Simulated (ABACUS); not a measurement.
Geometry relaxation, with input and output: NaI (part 1 of 3)

NaI (2 atoms in the cell), computed with Kohn-Sham DFT of a periodic cell, PBE, PseudoDojo NC SR 0.5 PBE standard, no spin polarisation (ABACUS 3.10.1).

The structure derives from an entry of the Crystallography Open Database.

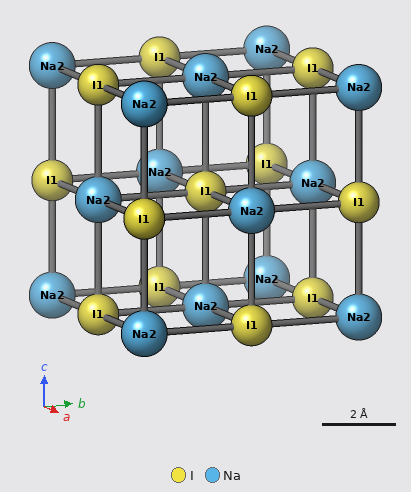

Fig. 1: The structure as given in the input (ball-and-stick view of the cell 4 times as large as that of the calculation, set on its symmetry axes, seen slightly off an axis; atoms are numbered from 1 in the order of the input).

## Input file
```python
"""ABACUS run from a structure file: ASE reads it, the script writes STRU, KPT and INPUT."""
import re
import subprocess
import spglib
from ase import Atoms
from ase.io import read
from ase.units import Bohr

atoms = read("NaI.cif")
cell, frac, numbers = spglib.standardize_cell((atoms.cell[:], atoms.get_scaled_positions(), atoms.numbers), to_primitive=True, symprec=1e-4)
atoms = Atoms(numbers=numbers, cell=cell, scaled_positions=frac, pbc=True)  # the primitive cell
atoms = atoms[(-atoms.numbers).argsort(kind="stable")]  # ABACUS lists atoms element by element
pseudo = {'I': 'I.upf', 'Na': 'Na.upf'}
orbital = {'I': 'I_confined-atom_8au_3s3p2d1f.orb', 'Na': 'Na_confined-atom_9au_4s3p2d1f.orb'}
magmoms = None
kmesh = [6, 6, 6]
params = {
    'suffix': 'NaI',
    'calculation': 'cell-relax',
    'basis_type': 'lcao',
    'pseudo_dir': './',
    'orbital_dir': './',
    'symmetry': 1,
    'dft_functional': 'pbe',
    'ecutwfc': 100,
    'pseudo_rcut': 10,
    'nspin': 1,
    'nbands': 12,
    'ks_solver': 'scalapack_gvx',
    'smearing_method': 'fd',
    'smearing_sigma': 0.00367493,
    'scf_thr': 1e-07,
    'scf_nmax': 100,
    'mixing_type': 'broyden',
    'mixing_beta': 0.7,
    'cal_force': 1,
    'cal_stress': 1,
    'out_mul': 1,
    'relax_nmax': 60,
    'force_thr_ev': 0.02,
    'relax_method': 'cg',
    'out_stru': 1,
    'stress_thr': 0.5,
}

symbols = atoms.get_chemical_symbols()
elements = list(dict.fromkeys(symbols))
lines = ["ATOMIC_SPECIES"] + [f"{e} {atoms.get_masses()[symbols.index(e)]:.4f} {pseudo[e]}" for e in elements]
if orbital:
    lines += ["", "NUMERICAL_ORBITAL"] + [orbital[e] for e in elements]
lines += ["", "LATTICE_CONSTANT", f"{1 / Bohr:.10f}", "", "LATTICE_VECTORS"]
lines += [" ".join(f"{x:.10f}" for x in v) for v in atoms.cell]
lines += ["", "ATOMIC_POSITIONS", "Direct"]
for e in elements:
    lines += ["", e, "0.0", str(symbols.count(e))]
    for i, p in enumerate(atoms.get_scaled_positions(wrap=False)):
        if symbols[i] == e:
            mag = "" if magmoms is None else " mag " + " ".join(str(x) for x in (magmoms[i] if isinstance(magmoms[i], list) else [magmoms[i]]))
            lines.append(" ".join(f"{x:.10f}" for x in p) + " 1 1 1" + mag)
open("STRU", "w").write("\n".join(lines) + "\n")
open("KPT", "w").write("K_POINTS\n0\nGamma\n%d %d %d 0 0 0\n" % tuple(kmesh))
open("INPUT", "w").write("INPUT_PARAMETERS\n" + "".join(f"{k:<20s}{v}\n" for k, v in params.items()))

done = subprocess.run(['mpirun', '-np', '4', 'abacus'])
if done.returncode:
    raise SystemExit(done.returncode)
log = open("OUT.NaI/running_cell-relax.log").read()
print("final energy (eV):", re.findall(r"FINAL_ETOT_IS (\S+)", log))
```

## File NaI.cif
```
data_NaI
_cell_length_a 6.47280000
_cell_length_b 6.47280000
_cell_length_c 6.47280000
_cell_angle_alpha 90.00000000
_cell_angle_beta 90.00000000
_cell_angle_gamma 90.00000000
_space_group_name_H-M_alt 'Fm-3m'
_space_group_name_Hall '-F 4 2 3'
_space_group_IT_number 225
loop_
_space_group_symop_operation_xyz
'x,y,z'
'-x,-y,-z'
'-y,x,z'
'y,-x,-z'
'-x,-y,z'
'x,y,-z'
'y,-x,z'
'-y,x,-z'
'x,-y,-z'
'-x,y,z'
'-y,-x,-z'
'y,x,z'
'-x,y,-z'
'x,-y,z'
'y,x,-z'
'-y,-x,z'
'z,x,y'
'-z,-x,-y'
'z,-y,x'
'-z,y,-x'
'z,-x,-y'
'-z,x,y'
'z,y,-x'
'-z,-y,x'
'-z,x,-y'
'z,-x,y'
'-z,-y,-x'
'z,y,x'
'-z,-x,y'
'z,x,-y'
'-z,y,x'
'z,-y,-x'
'y,z,x'
'-y,-z,-x'
'x,z,-y'
'-x,-z,y'
'-y,z,-x'
'y,-z,x'
'-x,z,y'
'x,-z,-y'
'-y,-z,x'
'y,z,-x'
'-x,-z,-y'
'x,z,y'
'y,-z,-x'
'-y,z,x'
'x,-z,y'
'-x,z,-y'
'x,y+1/2,z+1/2'
'-x,-y+1/2,-z+1/2'
'-y,x+1/2,z+1/2'
'y,-x+1/2,-z+1/2'
'-x,-y+1/2,z+1/2'
'x,y+1/2,-z+1/2'
'y,-x+1/2,z+1/2'
'-y,x+1/2,-z+1/2'
'x,-y+1/2,-z+1/2'
'-x,y+1/2,z+1/2'
'-y,-x+1/2,-z+1/2'
'y,x+1/2,z+1/2'
'-x,y+1/2,-z+1/2'
'x,-y+1/2,z+1/2'
'y,x+1/2,-z+1/2'
'-y,-x+1/2,z+1/2'
'z,x+1/2,y+1/2'
'-z,-x+1/2,-y+1/2'
'z,-y+1/2,x+1/2'
'-z,y+1/2,-x+1/2'
'z,-x+1/2,-y+1/2'
'-z,x+1/2,y+1/2'
'z,y+1/2,-x+1/2'
'-z,-y+1/2,x+1/2'
'-z,x+1/2,-y+1/2'
'z,-x+1/2,y+1/2'
'-z,-y+1/2,-x+1/2'
'z,y+1/2,x+1/2'
'-z,-x+1/2,y+1/2'
'z,x+1/2,-y+1/2'
'-z,y+1/2,x+1/2'
'z,-y+1/2,-x+1/2'
'y,z+1/2,x+1/2'
'-y,-z+1/2,-x+1/2'
'x,z+1/2,-y+1/2'
'-x,-z+1/2,y+1/2'
'-y,z+1/2,-x+1/2'
'y,-z+1/2,x+1/2'
'-x,z+1/2,y+1/2'
'x,-z+1/2,-y+1/2'
'-y,-z+1/2,x+1/2'
'y,z+1/2,-x+1/2'
'-x,-z+1/2,-y+1/2'
'x,z+1/2,y+1/2'
'y,-z+1/2,-x+1/2'
'-y,z+1/2,x+1/2'
'x,-z+1/2,y+1/2'
'-x,z+1/2,-y+1/2'
'x+1/2,y,z+1/2'
'-x+1/2,-y,-z+1/2'
'-y+1/2,x,z+1/2'
'y+1/2,-x,-z+1/2'
'-x+1/2,-y,z+1/2'
'x+1/2,y,-z+1/2'
'y+1/2,-x,z+1/2'
'-y+1/2,x,-z+1/2'
'x+1/2,-y,-z+1/2'
'-x+1/2,y,z+1/2'
'-y+1/2,-x,-z+1/2'
'y+1/2,x,z+1/2'
'-x+1/2,y,-z+1/2'
'x+1/2,-y,z+1/2'
'y+1/2,x,-z+1/2'
'-y+1/2,-x,z+1/2'
'z+1/2,x,y+1/2'
'-z+1/2,-x,-y+1/2'
'z+1/2,-y,x+1/2'
'-z+1/2,y,-x+1/2'
'z+1/2,-x,-y+1/2'
'-z+1/2,x,y+1/2'
'z+1/2,y,-x+1/2'
'-z+1/2,-y,x+1/2'
'-z+1/2,x,-y+1/2'
'z+1/2,-x,y+1/2'
'-z+1/2,-y,-x+1/2'
'z+1/2,y,x+1/2'
'-z+1/2,-x,y+1/2'
'z+1/2,x,-y+1/2'
'-z+1/2,y,x+1/2'
'z+1/2,-y,-x+1/2'
'y+1/2,z,x+1/2'
'-y+1/2,-z,-x+1/2'
'x+1/2,z,-y+1/2'
'-x+1/2,-z,y+1/2'
'-y+1/2,z,-x+1/2'
'y+1/2,-z,x+1/2'
'-x+1/2,z,y+1/2'
'x+1/2,-z,-y+1/2'
'-y+1/2,-z,x+1/2'
'y+1/2,z,-x+1/2'
'-x+1/2,-z,-y+1/2'
'x+1/2,z,y+1/2'
'y+1/2,-z,-x+1/2'
'-y+1/2,z,x+1/2'
'x+1/2,-z,y+1/2'
'-x+1/2,z,-y+1/2'
'x+1/2,y+1/2,z'
'-x+1/2,-y+1/2,-z'
'-y+1/2,x+1/2,z'
'y+1/2,-x+1/2,-z'
'-x+1/2,-y+1/2,z'
'x+1/2,y+1/2,-z'
'y+1/2,-x+1/2,z'
'-y+1/2,x+1/2,-z'
'x+1/2,-y+1/2,-z'
'-x+1/2,y+1/2,z'
'-y+1/2,-x+1/2,-z'
'y+1/2,x+1/2,z'
'-x+1/2,y+1/2,-z'
'x+1/2,-y+1/2,z'
'y+1/2,x+1/2,-z'
'-y+1/2,-x+1/2,z'
'z+1/2,x+1/2,y'
'-z+1/2,-x+1/2,-y'
'z+1/2,-y+1/2,x'
'-z+1/2,y+1/2,-x'
'z+1/2,-x+1/2,-y'
'-z+1/2,x+1/2,y'
'z+1/2,y+1/2,-x'
'-z+1/2,-y+1/2,x'
'-z+1/2,x+1/2,-y'
'z+1/2,-x+1/2,y'
'-z+1/2,-y+1/2,-x'
'z+1/2,y+1/2,x'
'-z+1/2,-x+1/2,y'
'z+1/2,x+1/2,-y'
'-z+1/2,y+1/2,x'
'z+1/2,-y+1/2,-x'
'y+1/2,z+1/2,x'
'-y+1/2,-z+1/2,-x'
'x+1/2,z+1/2,-y'
'-x+1/2,-z+1/2,y'
'-y+1/2,z+1/2,-x'
'y+1/2,-z+1/2,x'
'-x+1/2,z+1/2,y'
'x+1/2,-z+1/2,-y'
'-y+1/2,-z+1/2,x'
'y+1/2,z+1/2,-x'
'-x+1/2,-z+1/2,-y'
'x+1/2,z+1/2,y'
'y+1/2,-z+1/2,-x'
'-y+1/2,z+1/2,x'
'x+1/2,-z+1/2,y'
'-x+1/2,z+1/2,-y'
loop_
_atom_site_label
_atom_site_type_symbol
_atom_site_symmetry_multiplicity
_atom_site_Wyckoff_symbol
_atom_site_fract_x
_atom_site_fract_y
_atom_site_fract_z
_atom_site_occupancy
I1 I 4 b 0.5000000000 0.0000000000 0.0000000000 1
Na1 Na 4 a 0.0000000000 0.0000000000 0.0000000000 1
```

## File INPUT
```
INPUT_PARAMETERS
suffix              NaI
calculation         cell-relax
basis_type          lcao
pseudo_dir          ./
orbital_dir         ./
symmetry            1
dft_functional      pbe
ecutwfc             100
pseudo_rcut         10
nspin               1
nbands              12
ks_solver           scalapack_gvx
smearing_method     fd
smearing_sigma      0.00367493
scf_thr             1e-07
scf_nmax            100
mixing_type         broyden
mixing_beta         0.7
cal_force           1
cal_stress          1
out_mul             1
relax_nmax          60
force_thr_ev        0.02
relax_method        cg
out_stru            1
stress_thr          0.5
```

## File STRU
```
ATOMIC_SPECIES
I 126.9045 I.upf
Na 22.9898 Na.upf

NUMERICAL_ORBITAL
I_confined-atom_8au_3s3p2d1f.orb
Na_confined-atom_9au_4s3p2d1f.orb

LATTICE_CONSTANT
1.8897261258

LATTICE_VECTORS
0.0000000000 3.2364000000 3.2364000000
3.2364000000 0.0000000000 3.2364000000
3.2364000000 3.2364000000 0.0000000000

ATOMIC_POSITIONS
Direct

I
0.0
1
0.5000000000 0.5000000000 0.5000000000 1 1 1

Na
0.0
1
0.0000000000 0.0000000000 -0.0000000000 1 1 1
```

## File KPT
```
K_POINTS
0
Gamma
6 6 6 0 0 0
```

Launched with:
```bash
OMP_NUM_THREADS=1 python run_abacus.py > log
```

## What the program printed
```
ABACUS v3.10.1

               Atomic-orbital Based Ab-initio Computation at UStc

 ------------------------------------------------------------------------------------

 READING GENERAL INFORMATION
                           global_out_dir = OUT.NaI/
                           global_in_card = INPUT
                               pseudo_dir = ./
                              orbital_dir = ./
                                    DSIZE = 4
                                    GSIZE = 1

 READING UNITCELL INFORMATION
                                    ntype = 2
                  lattice constant (Bohr) = 1.88973
              lattice constant (Angstrom) = 1

 READING ATOM TYPE 1
                               atom label = I
                      L=0, number of zeta = 3
                      L=1, number of zeta = 3
                      L=2, number of zeta = 2
                      L=3, number of zeta = 1
             number of atom for this type = 1

 READING ATOM TYPE 2
                               atom label = Na
                      L=0, number of zeta = 4
                      L=1, number of zeta = 3
                      L=2, number of zeta = 2
                      L=3, number of zeta = 1
             number of atom for this type = 1

                        TOTAL ATOM NUMBER = 2
DIRECT COORDINATES
    atom                   x                   y                   z     mag                  vx                  vy                  vz
taud_I1            0.5000000000        0.5000000000        0.5000000000  0.0000        0.0000000000        0.0000000000        0.0000000000
taud_Na1            0.0000000000        0.0000000000        0.0000000000  0.0000        0.0000000000        0.0000000000        0.0000000000

                          Volume (Bohr^3) = 457.523
                             Volume (A^3) = 67.7979

 Lattice vectors: (Cartesian coordinate: in unit of a_0)
                   +0             +3.2364             +3.2364
              +3.2364                  +0             +3.2364
              +3.2364             +3.2364                  +0
 Reciprocal vectors: (Cartesian coordinate: in unit of 2 pi/a_0)
            -0.154493           +0.154493           +0.154493
            +0.154493           -0.154493           +0.154493
            +0.154493           +0.154493           -0.154493
 The esolver type has been set to : ksdft_lcao

                PAO radial cut off (Bohr) = 10

 Read in pseudopotential file is I.upf
                     pseudopotential type = NC
          exchange-correlation functional = PBE
                 nonlocal core correction = 1
                        valence electrons = 7
                                     lmax = 3
                           number of zeta = 2
                     number of projectors = 8
                           L of projector = 0
                           L of projector = 0
                           L of projector = 1
                           L of projector = 1
                           L of projector = 2
                           L of projector = 2
                           L of projector = 3
                           L of projector = 3
                PAO radial cut off (Bohr) = 10

 Read in pseudopotential file is Na.upf
                     pseudopotential type = NC
          exchange-correlation functional = PBE
                 nonlocal core correction = 0
                        valence electrons = 9
                                     lmax = 1
                           number of zeta = 3
                     number of projectors = 4
                           L of projector = 0
                           L of projector = 0
                           L of projector = 1
                           L of projector = 1
     initial pseudo atomic orbital number = 9

 SETUP THE ELECTRONS NUMBER
             electron number of element I = 7
       total electron number of element I = 7
            electron number of element Na = 9
      total electron number of element Na = 9
            AUTOSET number of electrons:  = 16
                           occupied bands = 8
                                   NLOCAL = 59
                                   NBANDS = 12
                                   NBANDS = 12
                                   NLOCAL = 59

%%%%%%%%%%%%%%%%%%%%%%%%%%%%%%%%%%%%%%%%%%%%%%%%%%%%%%%%%%%%%%%%%%%%%%%%%%%%%%%%%%%%%%%%%%%%%%%%%%%%%%%%%%
 Warning: the number of valence electrons in pseudopotential > 1 for Na: [Ne] 3s1
 Pseudopotentials with additional electrons can yield (more) accurate outcomes, but may be less efficient.
 If you're confident that your chosen pseudopotential is appropriate, you can safely ignore this warning.
%%%%%%%%%%%%%%%%%%%%%%%%%%%%%%%%%%%%%%%%%%%%%%%%%%%%%%%%%%%%%%%%%%%%%%%%%%%%%%%%%%%%%%%%%%%%%%%%%%%%%%%%%%

 SETUP THE PLANE WAVE BASIS
 energy cutoff for charge/potential (unit:Ry) = 400
            fft grid for charge/potential = [ 60, 60, 60 ]
                        fft grid division = [ 3, 3, 3 ]
        big fft grid for charge/potential = [ 20, 20, 20 ]
                                     nbxx = 2000
                                     nrxx = 54000

 SETUP PLANE WAVES FOR CHARGE/POTENTIAL
                    number of plane waves = 62007
                         number of sticks = 2065

 PARALLEL PW FOR CHARGE/POTENTIAL
     PROC   COLUMNS(POT)             PW
        1            516          15503
        2            517          15503
        3            516          15501
        4            516          15500
 --------------- sum -------------------
        4           2065          62007
                            number of |g| = 503
                                  max |g| = 36.16
                                  min |g| = 0.190944

----------- Double Check Mixing Parameters Begin ------------
mixing_type: broyden
mixing_beta: 0.7
mixing_gg0: 1
mixing_gg0_min: 0.1
mixing_ndim: 8
----------- Double Check Mixing Parameters End ------------

 LATTICE VECTORS: (CARTESIAN COORDINATE: IN UNIT OF A0)
                   +0             +3.2364             +3.2364
              +3.2364                  +0             +3.2364
              +3.2364             +3.2364                  +0
                       right hand lattice = 1
                                   NORM_A = 4.57696
                                   NORM_B = 4.57696
                                   NORM_C = 4.57696
                           ALPHA (DEGREE) = 60
                           BETA  (DEGREE) = 60
                           GAMMA (DEGREE) = 60

 The lattice vectors have been changed (STRU_SIMPLE.cif)

(for optimal symmetric configuration:)
                             BRAVAIS TYPE = 3
                     BRAVAIS LATTICE NAME = 03. Cubic F (face-centered)
                                    ibrav = 3
                                    IBRAV = 3
                                  BRAVAIS = FACE CENTERED CUBIC
                       LATTICE CONSTANT A = 6.4728
Original cell was already a primitive cell.
                        ROTATION MATRICES = 48
              PURE POINT GROUP OPERATIONS = 48
                   SPACE GROUP OPERATIONS = 48
                              POINT GROUP = O_h
               POINT GROUP IN SPACE GROUP = O_h
```
